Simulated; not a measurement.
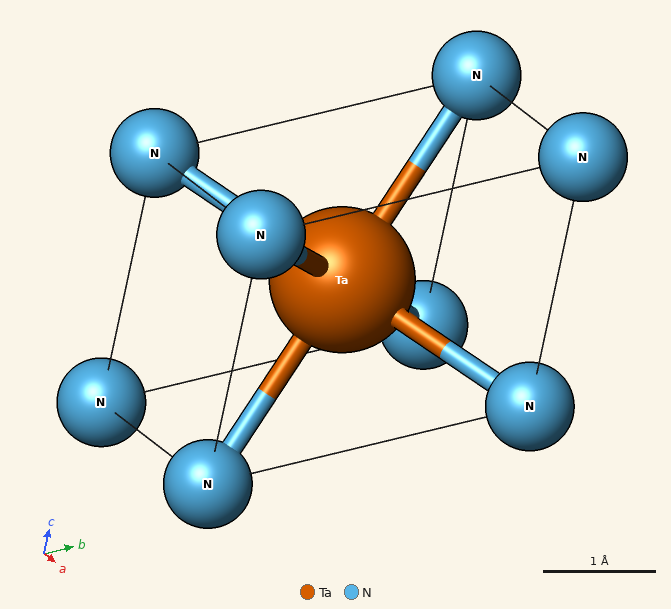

Ball-and-stick model, viewed slightly off an axis. The edges of the simulation cell are marked.

```
CELL_PARAMETERS angstrom
0.00000 2.19827 2.19827
2.19827 0.00000 2.19827
2.19827 2.19827 0.00000
ATOMIC_POSITIONS crystal
Ta 0.50000 0.50000 0.50000
N 0.00000 0.00000 0.00000
```

Results below were computed with DFT r2SCAN, scalar-relativistic, plane waves, PAW; the settings were a 500 eV plane-wave basis, Brillouin-zone sampling on a 16×16×16 mesh, Gaussian smearing of 0.1 eV, no spin polarisation.

How charged are the atoms, by the Bader scheme?

Ta +1.95 e; N -1.95 e.

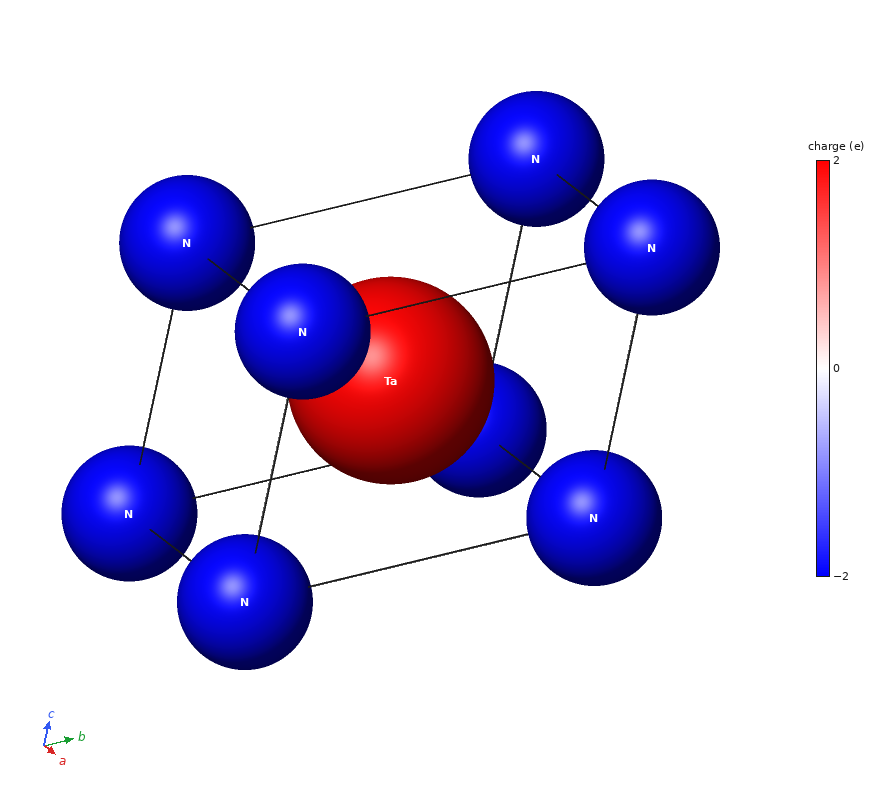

The atoms coloured by those charges.

The model was built from a structure as deposited in the Crystallography Open Database. Earlier steps of the study may have refined or changed the cell and positions. It went into a calculation with the program.

A run of the r2SCAN single point behind this (2 atoms in its input) took 32 s of wall time on one thread of Arm Neoverse V1. The host was shared, so the time is rough. The program was a development build.
